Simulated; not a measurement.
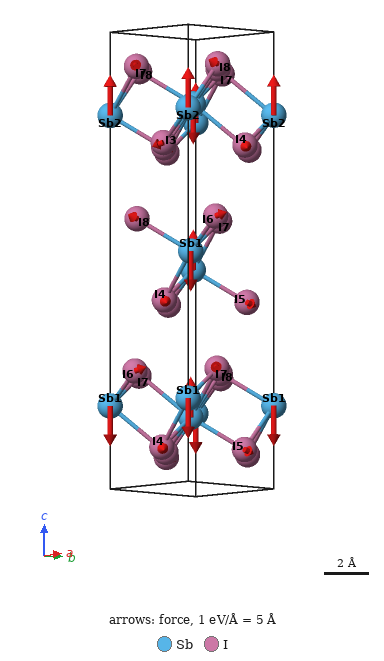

Starting geometry of solid SbI$_{3}$ (set up in R-3) with the computed forces as red arrows. A ball-and-stick model of the conventional cell (3 times the calculation's cell), seen from a free direction. Lengths and directions refer to the drawn axes.

Computed with DFT PBE+D3(BJ), scalar-relativistic, plane waves, PAW. Settings: plane-wave cutoff 420 eV; k-point mesh 6 × 6 × 6; occupations gaussian; smearing width 0.02 eV; no spin polarisation; cell and atoms relaxed; force threshold 0.005 eV/Å; at most 80 steps.

Q: What follows when this structure is relaxed?

A: It isn't relaxed: the largest force vector, on Sb atoms, is 0.37 eV/Å. The atoms end up moving mostly along the starting forces (cosine between the two patterns 0.96). The largest moves relative to the cell, 0.30 Å, are those of Sb1 and Sb2. Sb1 goes along −c. By element the largest moves are Sb 0.30 Å, I 0.05 Å. Cell: a = b 7.480 → 7.392 Å (−1.2 %), c 20.900 → 20.483 Å (−2.0 %). Volume −4.3 %. Among the contacts that change: Sb1–I3 3.315 → 3.050 Å, Sb1–I6 2.867 → 3.019 Å. Bond angles that change, for instance: I3–Sb1–I8 171.3° → 179.8°, I6–Sb1–I7 95.7° → 89.2°, I3–Sb1–I4 83.4° → 89.2°. The space group stays R-3 (No. 148). After 8 accepted moves (10 points after the start) the energy has fallen by 18.3 meV per atom. The largest force component goes from 0.37 to 0.002 eV/Å. Pressure: −0.23 GPa at the start and 0.00 GPa at the end. The line search rejected the trial step at point 6 of the run, counted from 0. The SCF was repeated once at an unchanged geometry on a basis and grid sized afresh for the cell, which shifted the energy by 0.2 meV per atom at most.

Cost: the PBE+D3(BJ) cell relaxation behind this (8 atoms in its input) took 3.4 min (wall time) on 4 threads of Arm Neoverse V1, with a peak memory of 1.4 GiB. The command was `dft run input.yaml --threads 4 --pin off --max-ram 9216MiB --backend cpu --events-out ev --progress --plain --runs-dir out`. The host was shared, and the program was a development build.
